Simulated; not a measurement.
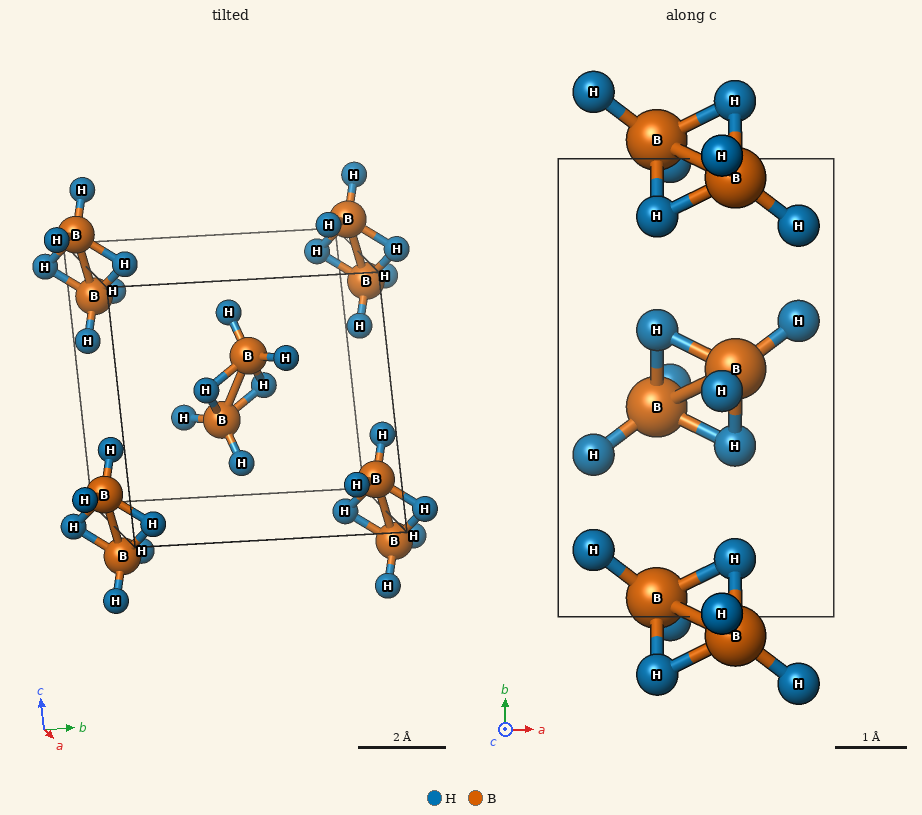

We look at a ball-and-stick model of the crystal slightly off an axis and along the c axis. The edges of the conventional unit cell are marked. Finite groups of bonded atoms are drawn whole. Cell: a = 4.39 Å, b = 6.48 Å, c = 6.23 Å, α = 90.00°, β = 117.40°, γ = 90.00°.

Provenance: a structure as deposited in the Crystallography Open Database, scaled to 99.2 % of the listed volume; not relaxed. It was the input of a calculation with the program.

Question: Explain the picture.

Answer: The stoichiometry is BH$_{3}$. Its lattice is primitive monoclinic, its space group P2_1/c (No. 14). Cell content 4 B, 12 H; Z = 4. B is linked to four H and one B (about 1.2 to 1.3 Å to H, 1.7 Å to B). H takes three kinds of site: 4e with one B at about 1.2 Å; 4e with two B in a bent arrangement at about 1.3 Å; 4e with one B at about 1.2 Å. The bonds build separate B2H6 groups.

Level of theory and settings: DFT, PAW plane waves, PBE, E_cut = 420 eV, k-points about 0.28 Å⁻¹ apart, Fermi-Dirac smearing of 0.1 eV, no spin polarisation.

Question: How large a gap does the method give, if there is one?

Answer: An insulator at this level, with a gap of 5.52 eV on the k-mesh.

Question: State the Bader charges by element.

Answer: B +1.80 e; H -0.60 e.

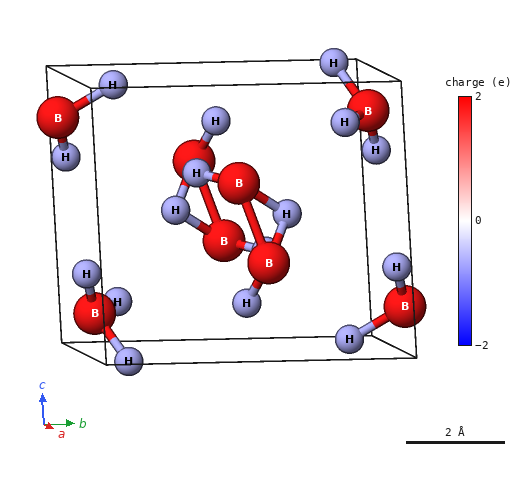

The atoms coloured by those charges. The run's cell of 16 atoms is drawn, so axes and origin can differ from the first picture.

Question: Does the calculation find this structure at rest?

Answer: No. The largest force is 0.87 eV/Å. The pressure is 3.0 GPa, so the cell would expand.

The run behind this (16 atoms in its input) took 2.8 min of wall time on one thread (processor not recorded). The program was a development build.
